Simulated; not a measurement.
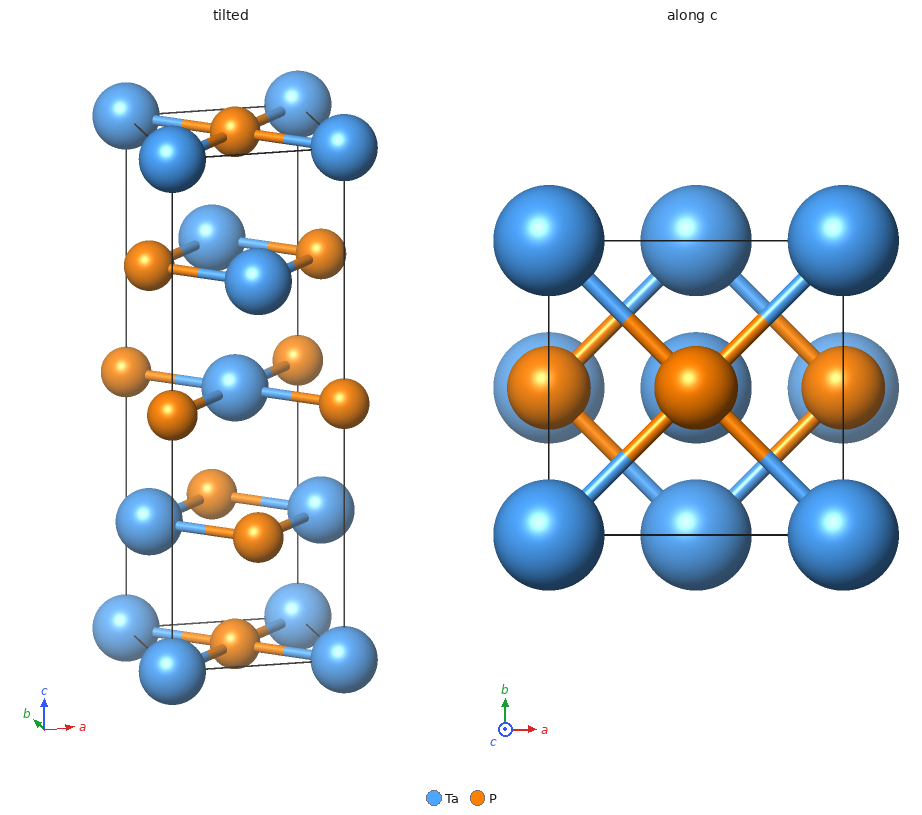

We look at a ball-and-stick model of the crystal slightly off an axis and along the c axis. The parallelepiped is the conventional unit cell.

TaP, space group I4_1/amd (No. 141), a = 3.504 Å, b = 3.504 Å, c = 10.422 Å, α = 90.00°, β = 90.00°, γ = 90.00°. The model was built from a structure as deposited in the Crystallography Open Database. Earlier steps of the study may have refined or changed the cell and positions. An electronic-structure calculation with the program was run on it.

This one geometry was computed with an electronic-structure code (DFT, plane waves, PAW) at four levels of theory: PBE with spin-orbit coupling, PBE, r2SCAN and PBEsol.

Which level gives the highest pressure at this volume, and what does that say about its equilibrium volume?

Answer. Highest: PBE with spin-orbit coupling (-0.1 GPa) and PBE (0.0 GPa), which points to the largest equilibrium volume. Lowest, with the smallest volume: PBEsol (-5.7 GPa). Levels within 0.5 GPa of each other can't be told apart.

How does the band gap change with the level of theory?

Answer. All levels give a metal.

Collect the results in a table.

Answer.
| level | cutoff (eV) | k-mesh of the run's cell | gap (eV) | pressure (GPa) |
| --- | --- | --- | --- | --- |
| PBE with spin-orbit coupling | 420 | 16×16×16 | metal | -0.1 |
| PBE | 420 | 16×16×16 | metal | 0.0 |
| r2SCAN | 500 | 16×16×16 | metal | -2.1 |
| PBEsol | 420 | 16×16×16 | metal | -5.7 |

Gaps are taken on the k-mesh, the band path or extra points of each run.

Wall times with 4 atoms in the input: PBEsol single point, 2.9 min; PBE single point, 3.7 min; r2SCAN single point, 4.1 min; PBE single point with spin-orbit coupling, 5.3 min. They ran on one thread of AMD EPYC 7R43 (Zen 3). Launch command: `dft run input.yaml --threads 1 --pin off --max-ram 2560MiB --backend cpu --events-out ev --progress --plain --runs-dir out`. This isn't a like-for-like benchmark. The hosts were shared with other jobs. The program was a development build.
